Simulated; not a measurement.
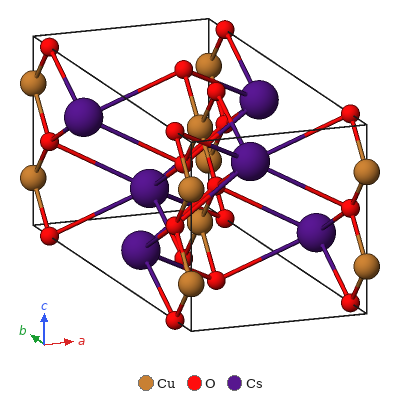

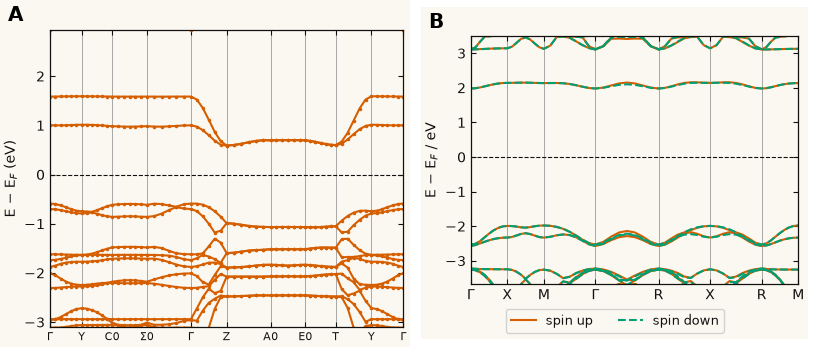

The first picture shows a structure, the second two computed band structures of different materials (energies from the Fermi level, put mid-gap where there is a gap). The structure was calculated with DFT with r2SCAN, PAW plane waves, no spin polarisation.

Q: Which plot belongs to the structure shown?

A: A. The structure is CsCuO₂, space group Cmcm, 8 atoms in the cell, a database entry, rescaled, and the calculation gives a gap of 1.2 eV. The other plot: B is VF₃, space group Pm-3m (No. 221), 8 atoms in the cell, a structure borrowed from another compound (r2SCAN+U, gap 4.0 eV).

Of two timed runs behind this (inputs of 8 atoms), the shorter needed 97 s of wall time and the longer 3.4 min, on one thread (processor not recorded). The program was a development build.
